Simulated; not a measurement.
W₁₇S₃₂ (cell charge +3, with a compensating background) (cell with a defect), 49 atoms, a = 12.64 Å, b = 12.64 Å, c = 16.94 Å, α = 90.00°, β = 90.00°, γ = 120.00°.

Spin-polarised.

Computed with DFT PBE+D3(BJ), scalar-relativistic, plane waves, PAW.

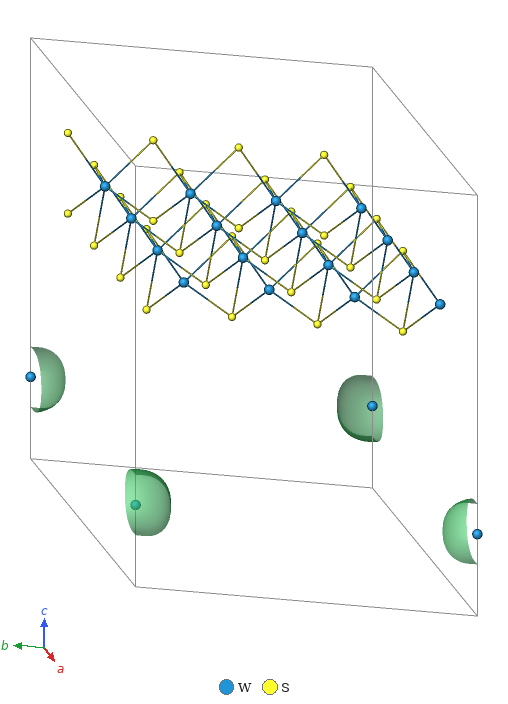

W₁₇S₃₂ (cell charge +3, with a compensating background) (cell with a defect). Isosurfaces of the spin density at +0.15 (green) and −0.15 e/Å³ (red), seen at an oblique angle. Sticks mark near contacts.

The density is the valence pseudo-density of a PAW calculation; it isn't the true density close to the nuclei.

> Describe the spin distribution.

The largest spin moments sit on W: +5.2 μB in one cell of 49 atoms, with smaller moments on other sites: W (up to +0.05 μB): a single local moment. The cell of the calculation (49 atoms) carries 7.0 μB of net spin moment. Only one sign reaches the isovalue.
